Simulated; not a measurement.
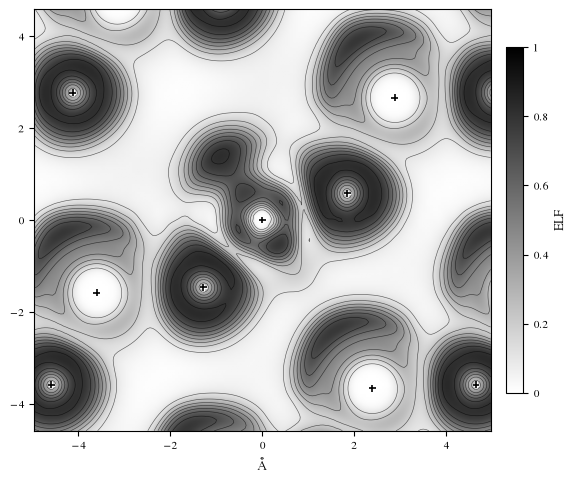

The electron localisation function on a plane through atoms (crosses mark nuclei in the plane).

The calculation used DFT PBE, scalar-relativistic, plane waves, PAW.

Candidates:
A. CuSn16O16 (cell with a defect), a = 9.25 Å, b = 9.25 Å, c = 9.25 Å, α = 107.47°, β = 107.47°, γ = 113.56°. The program warned that a starting moment wasn't kept; spin-polarised, but the moments vanished.
B. TiSn15O16 (cell charge +1, with a compensating background) (cell with a defect), a = 9.25 Å, b = 9.25 Å, c = 9.25 Å, α = 107.47°, β = 107.47°, γ = 113.56°. Spin-polarised.

Which candidate gave the map?

Answer. Candidate B: TiSn15O16 on the (11̄0) plane of the calculation cell, which holds Ti, Sn and O. Ti–O (1.95 Å): the ELF peaks at about 0.85 in the valence shell of O, 0.6 Å from its nucleus, and is about 0.25 at the midpoint: no shared electron pair shows on this line. Sn–O (2.24 Å): the ELF peaks at about 0.85 in the valence shell of O, 0.6 Å from its nucleus, and is about 0.20 at the midpoint (no localised pair shows between them).

Of two timed runs behind this (PBE relaxation; inputs of 32 to 33 atoms), the shorter needed 66 s of wall time and the longer 6.2 min, on 4 threads of Intel Xeon 6975P-C (Granite Rapids). The hosts were shared, so the times are rough. The program was a development build.
